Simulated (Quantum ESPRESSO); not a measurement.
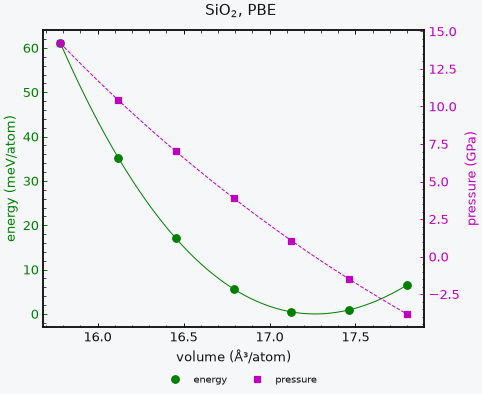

The plot gives the computed energy and pressure against volume for SiO₂, space group Ima2 (No. 46).

Cell as given: a = 6.933 Å, b = 6.933 Å, c = 6.933 Å, α = 85.08°, β = 109.96°, γ = 138.11°; 12 atoms.

Calculation (Quantum ESPRESSO 7.5): plane-wave DFT, no spin polarisation; energies at scaled volumes of the given cell, shape and fractions fixed, counted from the fit's minimum, third-order Birch-Murnaghan fit. Level: PBE.

k mesh 4×4×4; occupations Fermi–Dirac; smearing width 0.05 eV; potentials SG15 PBE 1.2; wave cutoff 1197 eV; density cutoff 4789 eV.

### What equilibrium volume and bulk modulus follow from the curve?

A third-order Birch–Murnaghan fit gives V0 = 17.27 Å³/atom, B0 = 133 GPa and B′ = 3.9.

### How does the pressure vary with volume?

It falls from 14.21 GPa at volume 15.78 Å³/atom to −3.81 GPa at 17.80 Å³/atom, and changes sign near 17.27 Å³/atom.

Keep in mind: the atomic fractions, and in a volume scan the shape, are frozen while scaling, which makes layered, chain and framework solids too stiff.

Run time: the PBE equation of state behind this (12 atoms in its input) took 21 min of wall time on 2 MPI ranks of Arm Neoverse V2. Command: `OMP_NUM_THREADS=1 mpirun -n 2 pw.x -nk 2 -in pw.in > pw.out`. The host was shared with other jobs.
